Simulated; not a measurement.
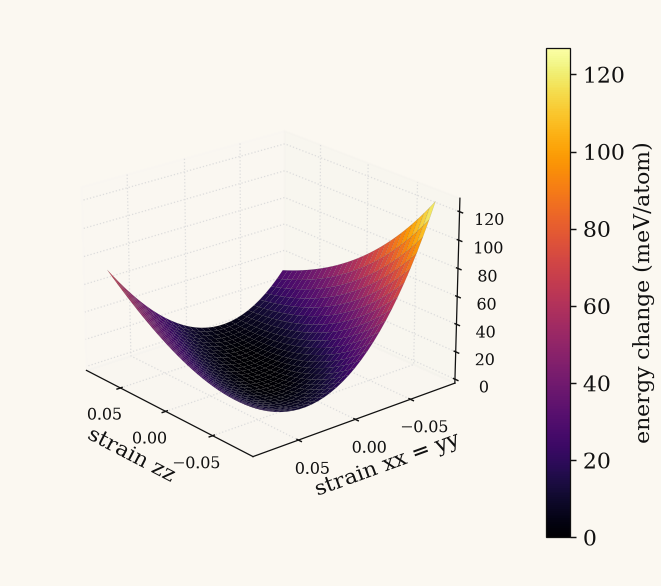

The figure shows the map of the energy change over strain zz and strain xx = yy.

Computed with an electronic-structure code: biaxial strain in the xy plane and strain along z of a crystal, fractional coordinates fixed, by plane-wave density functional theory with PAW datasets, free energies less that of the undisturbed cell, pressure positive in compression. Level: PBE, no spin polarisation.

Q: For which of these solids was it computed?
A. Ba, Im-3m (No. 229), 62.5 Å³/atom
B. Y, P6_3/mmc (No. 194), 33.2 Å³/atom
C. MgS, Fm-3m (No. 225), 17.6 Å³/atom

A: A, Ba: energy change from 0 meV/atom to 127 meV/atom. The others give: MgS, energy change from 0 meV/atom to 349 meV/atom; Y, energy change from 0 meV/atom to 257 meV/atom.

For Ba, limits of the calculation: reference crystal is not relaxed.

For MgS, limits of the calculation: reference crystal is not relaxed.

For Y, limits of the calculation: reference crystal is not relaxed.

Timing: 75 of the runs behind this (PBE single point) took 0.78 to 11 s of wall time each (median 5.1 s), on one thread of various AMD EPYC and Arm Neoverse processors. The hosts were shared, and the program was a development build.
